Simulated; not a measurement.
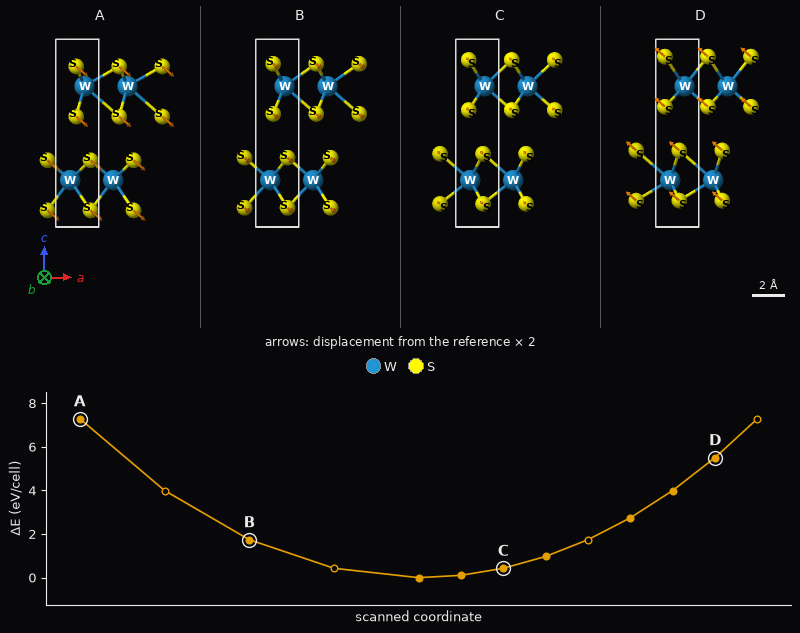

Frames of a one-coordinate scan of a crystal of WS₂ (P6_3/mmc). Hollow markers are points alike by symmetry, not computed again. A ball-and-stick model of the cell of the calculation, repeated 2 × 2 × 1 with one cell outlined, seen along the b axis. Orange arrows: displacements from the reference.

Level of theory: DFT PBEsol+D3(BJ), scalar-relativistic, plane waves, PAW. Settings: plane-wave cutoff 420 eV; k-point mesh 12 × 12 × 4; occupations gaussian; smearing width 0.05 eV; no spin polarisation. Energies (free energies at the smearing named) are counted from the relaxed crystal.

### What is being scanned?

The whole S sublattice is shifted rigidly, towards the nearest copy of atom 2 (W) at 2.389 Å, all else fixed. In the frames the displacement is −0.50 Å (A), −0.25 Å (B), 0.125 Å (C), 0.4375 Å (D). The lowest computed point lies at the displacement 0.00 Å (0.00 eV/cell). A fit over the points gives a curvature at zero of about 55 eV/Å² per cell. The well is symmetric. At the highest point the shortest interatomic distance is 1.89 Å, against 2.39 Å in the reference. The distortion takes the space group from P6_3/mmc to Cm. The band gap on the mesh, 0.66 eV in the reference, closes at −0.50 Å, 0.4375 Å.

Run times: 9 of the runs behind this (PBEsol+D3(BJ) single point; inputs of 6 atoms) took 11 to 47 s of wall time each (median 35 s), on one thread of Intel Xeon Platinum 8259CL (Skylake/Cascade Lake). Launch command: `dft run input.yaml --threads 1 --pin off --max-ram 2560MiB --backend cpu --events-out ev --progress --plain --runs-dir out`. The hosts were shared, and the program was a development build.
